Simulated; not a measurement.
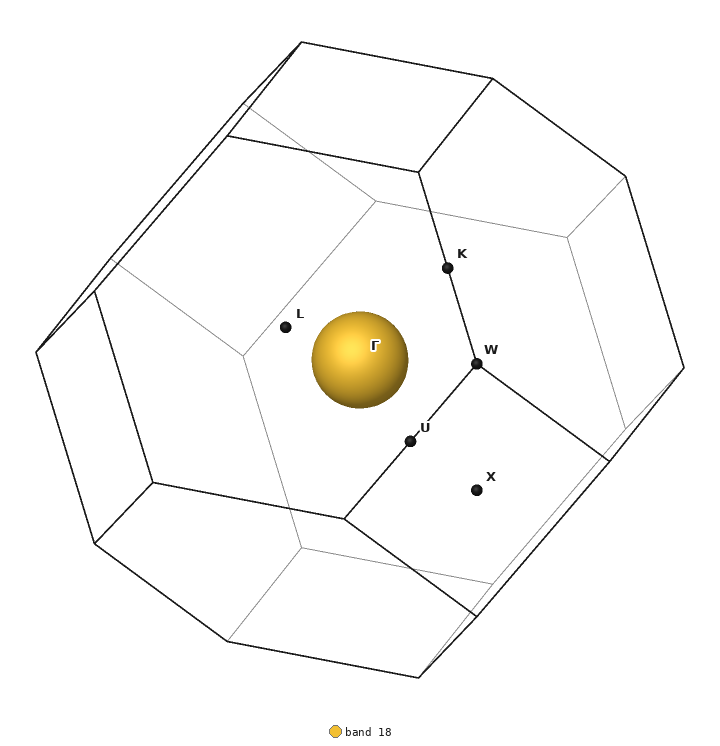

Constant-energy surfaces of K2Te (Fm-3m), 0.20 eV above the conduction-band minimum (one colour a band).

Method: DFT PBE, scalar-relativistic, plane waves, PAW; levels and slopes on a dense k mesh at the converged density. No spin polarisation. k mesh for the levels: 26×26×26. Cell and positions as given, without relaxation.

Masses come from a second pass at points close to the extrema; at the energies drawn a band may no longer be parabolic.

Question: Describe the band extrema that these surfaces surround.

Answer: Band 18 forms the conduction edge. Within this energy: one minimum at Γ, mass 0.30 mₑ in all directions. Further from the edge, not drawn: three equivalent minima at X, 0.94 eV above the edge, principal masses 0.71, 0.89 and 0.89 mₑ.

Spin-orbit coupling, left out here, can change the gap, its kind, the place of the band edges and the masses, since the compound holds Te.

The run (self-consistency and the dense mesh) took 66 s on 1 thread of Arm Neoverse V1 (shared host), peak memory 0.93 GiB.
